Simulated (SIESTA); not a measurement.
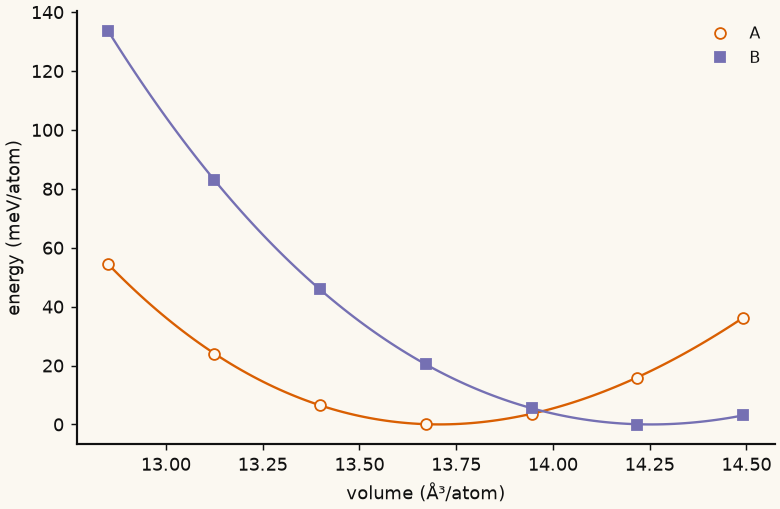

The figure compares two calculations of the energy against volume, each curve from its own zero. The first is for Rh, space group Fm-3m (No. 225).

The cell holds 1 atom.

Computed with SIESTA 5.4.2: DFT in numerical atomic orbitals with pseudopotentials, no spin polarisation; energies at scaled volumes of the given cell, shape and fractions fixed, counted from the fit's minimum, third-order Birch-Murnaghan fit. Level: PBE.

```csv
setting,value
k mesh,12×12×12
occupations,Fermi–Dirac
smearing width,0.05 eV
potentials,"PseudoDojo 0.4 standard, converted to PSML, two zetas on semicore shells"
program settings,"basis DZP, mesh cutoff 800 Ry"
```

In the second, the level changes from PBE to PBEsol.

> Which of A and B is the second calculation, and what did the change do?

A. The equilibrium volume falls from 14.25 to 13.71 Å³/atom (−3.8 %) and the bulk modulus rises from 254 to 288 GPa (+13 %).

For both, limits of the calculation: mulliken charges mean little with such far-reaching orbitals.

V0 and the bulk modulus come from third-order Birch–Murnaghan fits.

Wall-clock times: PBEsol single point (7 runs), 26 to 35 s each; PBE single point (7 runs), 36 to 41 s each; PBEsol equation of state, 3.6 min; PBE equation of state, 4.5 min. They ran on one thread of Arm Neoverse V1 or Arm Neoverse V2. This isn't a like-for-like benchmark. The hosts were shared with other jobs.
